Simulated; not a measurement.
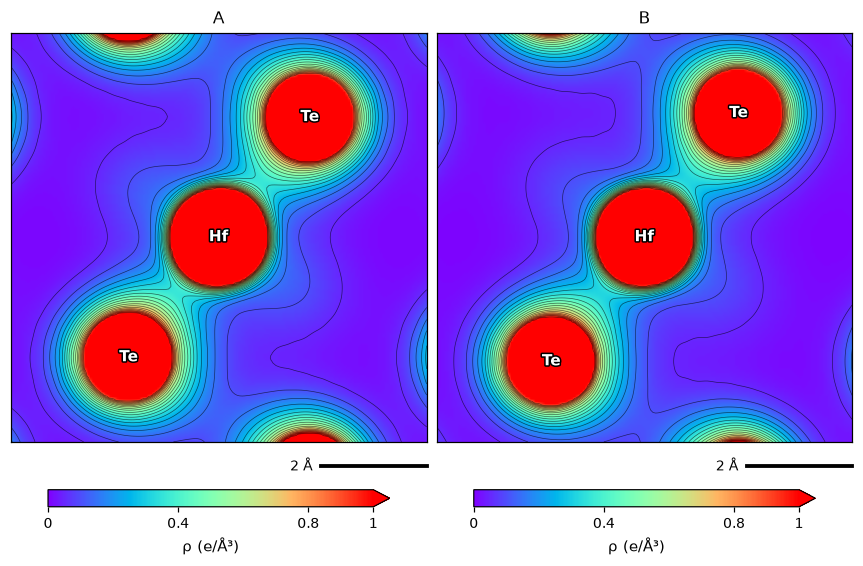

HfTe2. The valence pseudo-density of two cells that differ in size, on the (110) plane of each (indices in the axes of the calculation cell), at one length scale and on one colour scale: B has 34.3 Å³ an atom and A 31.1.

All numbers below come from Kohn-Sham DFT of a periodic cell, RPBE, built-in PAW.

The larger cell:

```cif
data_structure
_symmetry_space_group_name_H-M 'P 1'
_symmetry_Int_Tables_number 1
_cell_length_a 4.0707
_cell_length_b 4.0707
_cell_length_c 7.1703
_cell_angle_alpha 90.000
_cell_angle_beta 90.000
_cell_angle_gamma 120.000
_cell_volume 102.90
loop_
_atom_site_label
_atom_site_type_symbol
_atom_site_fract_x
_atom_site_fract_y
_atom_site_fract_z
_atom_site_occupancy
Hf1 Hf 0.00000 0.00000 0.00000 1
Te1 Te 0.66667 0.33333 0.75270 1
Te2 Te 0.33333 0.66667 0.24730 1
```

The smaller cell: a = 3.938 Å, b = 3.938 Å, c = 6.937 Å, α = 90.00°, β = 90.00°, γ = 120.00°.

> What changes from the larger cell to the smaller?

From the larger cell to the smaller, Hf–Te goes from 2.94 to 2.85 Å, and the density at its midpoint from 0.33 to 0.38 e/Å³; the pressure goes from −0.8 to 5 GPa.

Timing: of two timed runs behind this (RPBE single point; inputs of 3 atoms), the shorter took 3.1 s of wall time and the longer 3.4 s, on 2 threads of Intel Xeon at 2.8 GHz (Skylake/Cascade Lake). The hosts were shared, so the times are rough. The program was a development build.
